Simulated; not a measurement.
**Band-structure calculation, with input and output: Li₂MgGeO₄ (part 2 of 2)**

Continued. System: Li₂MgGeO₄ (Pmn2₁, 16 atoms in the cell). Method: DFT PBEsol, spin-orbit coupling, plane waves, PAW; cutoff 420 eV, 4×4×6 k-mesh, Gaussian smearing of 0.02 eV. The structure derives from a Materials Project entry.

### Output, continued
```
  k-point 1: bands = ["-67.4601", "-67.4601", "-67.4601", "-67.4601", "-36.9305", "-36.9305", "-36.9230", "-36.9230", "-36.9226", "-36.9226", "-36.9154", "-36.9154", "-34.6084", "-34.6084", "-34.6083", "-34.6083", "-34.3319", "-34.3319", "-34.3318", "-34.3318", "-34.3108", "-34.3108", "-34.3106", "-34.3106", "-18.7407", "-18.7407", "-18.7401", "-18.7401", "-18.7376", "-18.7376", "-18.7363", "-18.7363", "-18.2539", "-18.2539", "-18.2531", "-18.2531", "-18.0870", "-18.0870", "-18.0866", "-18.0866", "-18.0762", "-18.0762", "-18.0751", "-18.0751", "-13.2256", "-13.2256", "-12.8679", "-12.8679", "-11.6208", "-11.6208", "-11.6067", "-11.6067", "-11.5046", "-11.5046", "-11.4967", "-11.4967", "-11.4703", "-11.4703", "-11.3820", "-11.3820", "-1.8219", "-1.8219", "-1.8013", "-1.8013", "0.2008", "0.2008", "0.5203", "0.5203", "0.8066", "0.8066", "0.8514", "0.8514", "0.9348", "0.9348", "1.2715", "1.2715", "2.2281", "2.2281", "2.4007", "2.4007", "2.4818", "2.4818", "2.5906", "2.5906", "2.9051", "2.9051", "3.0152", "3.0152", "3.1322", "3.1322", "3.1988", "3.1988", "3.4632", "3.4632", "3.6008", "3.6008", "3.6314", "3.6314", "3.7299", "3.7299", "3.8000", "3.8000", "3.8840", "3.8840", "3.9987", "3.9987", "4.0417", "4.0417", "8.3679", "8.3679", "10.5243", "10.5243", "11.9206", "11.9206", "12.2308", "12.2308", "12.7266", "12.7266", "12.7846", "12.7846", "12.8450", "12.8450", "13.0808", "13.0808", "13.9046", "13.9046", "13.9590", "13.9590", "14.4912", "14.4912", "15.1537", "15.1537", "15.8541", "15.8541", "15.8982", "15.8982", "16.0730", "16.0730", "16.3892", "16.3892"]
  k-point 2: bands = ["-67.4601", "-67.4601", "-67.4601", "-67.4601", "-36.9288", "-36.9288", "-36.9243", "-36.9243", "-36.9214", "-36.9214", "-36.9170", "-36.9170", "-34.6084", "-34.6084", "-34.6083", "-34.6083", "-34.3319", "-34.3319", "-34.3318", "-34.3318", "-34.3108", "-34.3108", "-34.3107", "-34.3107", "-18.7400", "-18.7400", "-18.7397", "-18.7397", "-18.7371", "-18.7371", "-18.7364", "-18.7364", "-18.2532", "-18.2532", "-18.2527", "-18.2527", "-18.0867", "-18.0867", "-18.0865", "-18.0865", "-18.0759", "-18.0759", "-18.0753", "-18.0753", "-13.1084", "-13.1084", "-12.8872", "-12.8872", "-11.6072", "-11.6072", "-11.5969", "-11.5969", "-11.5369", "-11.5369", "-11.5253", "-11.5253", "-11.5066", "-11.5066", "-11.4711", "-11.4711", "-1.9374", "-1.9374", "-1.8787", "-1.8787", "0.4065", "0.4065", "0.5051", "0.5051", "0.9610", "0.9610", "1.0894", "1.0894", "1.2419", "1.2419", "1.4469", "1.4469", "2.0697", "2.0697", "2.3157", "2.3157", "2.3308", "2.3308", "2.4145", "2.4145", "2.9694", "2.9694", "3.0311", "3.0311", "3.1296", "3.1296", "3.1537", "3.1537", "3.1767", "3.1767", "3.5451", "3.5451", "3.7194", "3.7194", "3.7836", "3.7836", "3.8714", "3.8714", "3.8987", "3.8987", "3.9628", "3.9628", "4.0183", "4.0183", "9.1547", "9.1547", "10.2869", "10.2869", "11.8417", "11.8417", "11.9738", "11.9738", "12.2191", "12.2191", "12.6347", "12.6347", "12.6948", "12.6948", "12.7093", "12.7093", "13.8913", "13.8913", "14.0202", "14.0202", "14.6773", "14.6773", "14.7201", "14.7201", "15.7565", "15.7565", "15.8724", "15.8724", "15.9175", "15.9175", "16.0285", "16.0285"]
  k-point 35: bands = ["-67.4601", "-67.4601", "-67.4601", "-67.4601", "-36.9229", "-36.9229", "-36.9229", "-36.9229", "-36.9229", "-36.9229", "-36.9229", "-36.9229", "-34.6084", "-34.6084", "-34.6084", "-34.6084", "-34.3319", "-34.3319", "-34.3318", "-34.3318", "-34.3108", "-34.3108", "-34.3107", "-34.3107", "-18.7398", "-18.7398", "-18.7393", "-18.7393", "-18.7367", "-18.7367", "-18.7360", "-18.7360", "-18.2529", "-18.2529", "-18.2522", "-18.2522", "-18.0865", "-18.0865", "-18.0861", "-18.0861", "-18.0757", "-18.0757", "-18.0756", "-18.0756", "-12.9060", "-12.9060", "-12.9058", "-12.9058", "-11.6858", "-11.6858", "-11.6855", "-11.6855", "-11.5471", "-11.5471", "-11.5470", "-11.5470", "-11.5350", "-11.5350", "-11.5349", "-11.5349", "-1.8410", "-1.8410", "-1.8406", "-1.8406", "0.7295", "0.7295", "0.7646", "0.7646", "1.0933", "1.0933", "1.1257", "1.1257", "1.6968", "1.6968", "1.6988", "1.6988", "1.9344", "1.9344", "1.9426", "1.9426", "2.2529", "2.2529", "2.2564", "2.2564", "2.9629", "2.9629", "2.9657", "2.9657", "3.2064", "3.2064", "3.2116", "3.2116", "3.2575", "3.2575", "3.2647", "3.2647", "3.5047", "3.5047", "3.5083", "3.5083", "3.7150", "3.7150", "3.7242", "3.7242", "3.8541", "3.8541", "3.8615", "3.8615", "10.9033", "10.9033", "10.9041", "10.9041", "11.7466", "11.7466", "11.7515", "11.7515", "11.9871", "11.9871", "12.0186", "12.0186", "12.1744", "12.1744", "12.1834", "12.1834", "13.3313", "13.3313", "13.3410", "13.3410", "15.2216", "15.2216", "15.2236", "15.2236", "15.7057", "15.7057", "15.7086", "15.7086", "16.1158", "16.1158", "16.1254", "16.1254"]
--- Löwdin populations: 16 sites ---
  site symbol       q [e]
     0     Li      2.2712
     1     Li      2.2712
     2     Li      2.2712
     3     Li      2.2712
     4     Mg      8.3885
     5     Mg      8.3885
     6     Ge     12.6597
     7     Ge     12.6597
     8      O      7.0109
     9      O      7.0109
    10      O      7.0079
    11      O      7.0079
    12      O      7.0079
    13      O      7.0079
    14      O      7.0152
    15      O      7.0152
  spilling = 0.006805 (of n_electrons = 108.000000)
```

### File populations.tsv
```
# site	symbol	l	j	q
# orbitals = lowdin
# n_electrons = 108.000000
# spilling = 0.006805
0	Li	0_1S	0.5	1.964505
0	Li	0_2S	0.5	0.306730
1	Li	0_1S	0.5	1.964505
1	Li	0_2S	0.5	0.306730
2	Li	0_1S	0.5	1.964505
2	Li	0_2S	0.5	0.306730
3	Li	0_1S	0.5	1.964505
3	Li	0_2S	0.5	0.306730
4	Mg	0_2S	0.5	1.992508
4	Mg	0_3S	0.5	0.396401
4	Mg	1_2P	0.5	1.999855
4	Mg	1_2P	1.5	3.999703
5	Mg	0_2S	0.5	1.992508
5	Mg	0_3S	0.5	0.396401
5	Mg	1_2P	0.5	1.999855
5	Mg	1_2P	1.5	3.999703
6	Ge	0_4S	0.5	0.915151
6	Ge	1_4P	0.5	0.592047
6	Ge	1_4P	1.5	1.157427
6	Ge	2_3D	1.5	3.998146
6	Ge	2_3D	2.5	5.996928
7	Ge	0_4S	0.5	0.915151
7	Ge	1_4P	0.5	0.592047
7	Ge	1_4P	1.5	1.157427
7	Ge	2_3D	1.5	3.998146
7	Ge	2_3D	2.5	5.996928
8	O	0_2S	0.5	1.757066
8	O	1_2P	0.5	1.753750
8	O	1_2P	1.5	3.500061
9	O	0_2S	0.5	1.757066
9	O	1_2P	0.5	1.753750
9	O	1_2P	1.5	3.500061
10	O	0_2S	0.5	1.753158
10	O	1_2P	0.5	1.754072
10	O	1_2P	1.5	3.500693
11	O	0_2S	0.5	1.753158
11	O	1_2P	0.5	1.754072
11	O	1_2P	1.5	3.500693
12	O	0_2S	0.5	1.753158
12	O	1_2P	0.5	1.754072
12	O	1_2P	1.5	3.500693
13	O	0_2S	0.5	1.753158
13	O	1_2P	0.5	1.754072
13	O	1_2P	1.5	3.500693
14	O	0_2S	0.5	1.755831
14	O	1_2P	0.5	1.755570
14	O	1_2P	1.5	3.503788
15	O	0_2S	0.5	1.755831
15	O	1_2P	0.5	1.755570
15	O	1_2P	1.5	3.503788
```

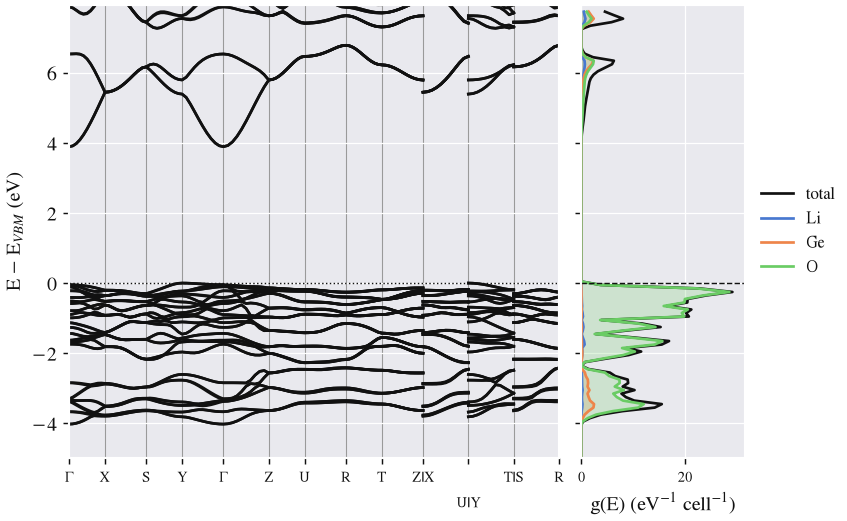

**Figure 1.** Band structure along Γ–X–S–Y–Γ–Z–U–R–T–Z|X–U|Y–T|S–R and density of states (projected on Löwdin-orthogonalised atomic shells), with energies from the valence-band top. There is a gap of 3.89 eV on this path.

The run was set up as follows.

### Input
```yaml
crystal:
  lattice:
    - [6.3145750508, 0.0, 0.0]
    - [0.0, 5.4817025016, 0.0]
    - [0.0, 0.0, 4.990122273]
  atoms:
    - { symbol: Li, position: [0.7491274887, 0.8328619427, 0.4998596601] }
    - { symbol: Li, position: [0.7508725113, 0.1671380573, -0.0001403399] }
    - { symbol: Li, position: [0.2491274887, 0.1671380573, -0.0001403399] }
    - { symbol: Li, position: [0.2508725113, 0.8328619427, 0.4998596601] }
    - { symbol: Mg, position: [0.0, 0.3329553308, 0.4993037719] }
    - { symbol: Mg, position: [0.5, 0.6670446692, -0.0006962281] }
    - { symbol: Ge, position: [0.0, 0.6736372076, 0.0070366482] }
    - { symbol: Ge, position: [0.5, 0.3263627924, 0.5070366482] }
    - { symbol: O, position: [0.0, 0.3657352854, 0.8959610854] }
    - { symbol: O, position: [0.5, 0.6342647146, 0.3959610854] }
    - { symbol: O, position: [0.7688981918, 0.8245728912, 0.8943266062] }
    - { symbol: O, position: [0.7311018082, 0.1754271088, 0.3943266062] }
    - { symbol: O, position: [0.2688981918, 0.1754271088, 0.3943266062] }
    - { symbol: O, position: [0.2311018082, 0.8245728912, 0.8943266062] }
    - { symbol: O, position: [0.0, 0.6705932418, 0.3618259718] }
    - { symbol: O, position: [0.5, 0.3294067582, 0.8618259718] }
basis:
  ecutwfc: 420
kpoints:
  mp_grid: { grid: [4, 4, 6] }
  band_path:
    path:
      - [[0.0, 0.0, 0.0], [0.5, 0.0, 0.0], [0.5, 0.5, 0.0], [0.0, 0.5, 0.0], [0.0, 0.0, 0.0], [0.0, 0.0, 0.5], [0.5, 0.0, 0.5], [0.5, 0.5, 0.5], [0.0, 0.5, 0.5], [0.0, 0.0, 0.5]]
      - [[0.5, 0.0, 0.0], [0.5, 0.0, 0.5]]
      - [[0.0, 0.5, 0.0], [0.0, 0.5, 0.5]]
      - [[0.5, 0.5, 0.0], [0.5, 0.5, 0.5]]
    npoints: 10
hamiltonian:
  xc: pbesol
scf:
  occupations: { method: gaussian, width: 0.02 }
output:
  forces: true
  stress: true
  eigenvalues: true
  populations: true
  dos: { projected: true, de: 0.02 }
  bader: false
magnetization:
  noncollinear: true
  spin_orbit: true
```

Launched with:
```bash
dft run input.yaml --threads 8 --pin off --max-ram 22528MiB --backend cpu --events-out ev --progress --plain --runs-dir out
```

### Results in brief

```json
{"quantity": "outcome", "value": "converged"}
{"quantity": "space group (tolerance 0.01 Å)", "value": "Pmn2₁ (31)"}
{"quantity": "electrons treated", "value": "108"}
{"quantity": "free energy", "value": "−17645.1240 eV"}
{"quantity": "Fermi energy", "value": "6.064 eV"}
{"quantity": "gap on the k-point mesh", "value": "3.89 eV"}
{"quantity": "gap on the band path", "value": "3.89 eV"}
{"quantity": "net moment of the cell", "value": "0.00 μB"}
{"quantity": "integrated absolute moment", "value": "0.00 μB"}
{"quantity": "pressure", "value": "0.00 GPa"}
{"quantity": "largest force (length of the vector)", "value": "0.005 eV/Å"}
{"quantity": "hardware", "value": "8 threads of Intel Xeon @ 2.50GHz (Skylake/Cascade Lake), 189 GiB of memory available, shared host"}
{"quantity": "wall time", "value": "4.8 min (CPU time 32 min)"}
{"quantity": "peak memory", "value": "5.1 GiB"}
```
